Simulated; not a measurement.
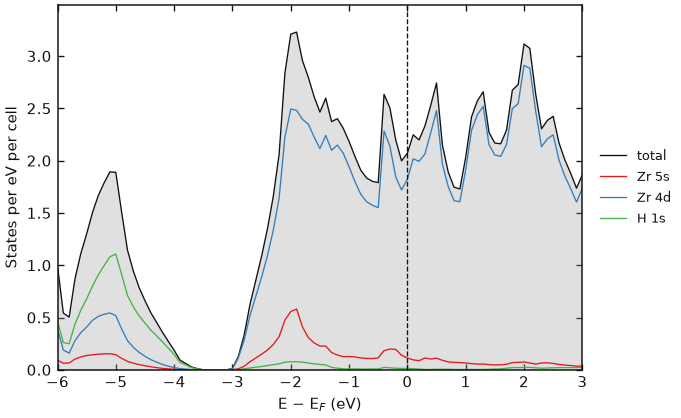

Density of states. Energies are counted from the Fermi level. The partial curves are projected on Löwdin-orthogonalised atomic shells.

The input:

```
crystal:
  lattice:
    - [3.1902763254, 0.0, 0.0]
    - [0.0, 3.1902763254, 0.0]
    - [0.0, 0.0, 4.9905072829]
  atoms:
    - { symbol: Zr, position: [0.0, 0.5, 0.0] }
    - { symbol: Zr, position: [0.5, 0.0, 0.5] }
    - { symbol: H, position: [0.0, 0.0, 0.75] }
    - { symbol: H, position: [0.0, 0.0, 0.25] }
basis:
  ecutwfc: 420
kpoints:
  mp_grid: { grid: [14, 14, 8] }
  band_path:
    path:
      - [[0.0, 0.0, 0.0], [0.0, 0.5, 0.0], [0.5, 0.5, 0.0], [0.0, 0.0, 0.0], [0.0, 0.0, 0.5], [0.0, 0.5, 0.5], [0.5, 0.5, 0.5], [0.0, 0.0, 0.5]]
      - [[0.0, 0.5, 0.0], [0.0, 0.5, 0.5]]
      - [[0.5, 0.5, 0.0], [0.5, 0.5, 0.5]]
    npoints: 14
hamiltonian:
  xc: pbesol
scf:
  occupations: { method: gaussian, width: 0.1 }
  n_extra_bands: 10
output:
  forces: true
  stress: true
  eigenvalues: true
  populations: true
  dos: { projected: true, de: 0.02, nscf_kmesh: { grid: [21, 21, 12] } }
  bader: true
  write_density: true
  write_potential: true
  elf: true
  volumetric_format: npy
```

Run as:
```bash
dft run input.yaml --threads 1 --pin off --max-ram 2560MiB --backend cpu --events-out ev --progress --plain --runs-dir out
```

Q: What is the density of states at the Fermi level?

A: It is a metal. The density of states at the Fermi level is about 2.1 per eV and cell (mean within 0.25 eV), or 0.54 per atom.

Q: What carries the states at the Fermi level?

A: By projected weight, the states within 0.3 eV of the Fermi level are Zr 4d almost alone.

Time and hardware: the PBEsol single point behind this (4 atoms in its input) needed 47 s on one thread of Arm Neoverse V2, with a peak memory of 0.55 GiB. The host was shared with other jobs. The program was a development build.
